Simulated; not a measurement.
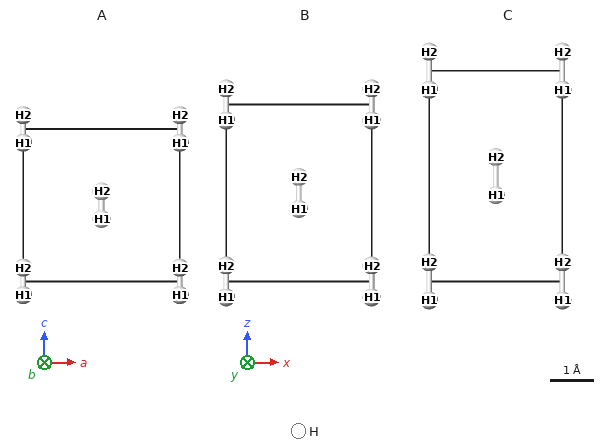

A crystal of H (I4/mmm): the ratio of the cell's length along z to its lengths across, counted as 1 for the reference, is changed at fixed volume (a c/a path), with the atoms kept at their fractional coordinates. x, y and z are the Cartesian axes of the input. Style: ball-and-stick. Shown: the conventional cell (2 times the calculation's cell), along the b axis. Lengths and directions refer to the drawn axes.

All numbers below come from DFT r2SCAN, scalar-relativistic, plane waves, PAW. (plane-wave cutoff 500 eV; k-point mesh 10 × 10 × 10; occupations gaussian; smearing width 0.05 eV; no spin polarisation). Energies (free energies at the smearing named) are counted from the cell as listed in its source, which wasn't relaxed.

Order these geometries by energy, lowest first.

Answer. Lowest first: B (the relative ratio 1.00, 0.0 meV/atom), A (the relative ratio 0.80, 120.0 meV/atom), C (the relative ratio 1.30, 139.0 meV/atom). Over the whole scan: the lowest computed point lies at the relative ratio 1.00 (0.0 meV/atom). The distortion keeps the space group I4/mmm. At the relative ratio 1.30 the cell of the drawing goes a 3.383 → 3.100 Å, b 3.383 → 3.100 Å, c 4.117 → 4.904 Å.

Run times: 9 of the runs behind this (r2SCAN single point; inputs of 2 atoms) took 2.1 to 2.3 s of wall time each (median 2.1 s), on one thread (processor not recorded). Launch command: `dft run input.yaml --threads 1 --pin off --max-ram 1228MiB --backend cpu --events-out ev --progress --plain --runs-dir out`. The program was a development build.
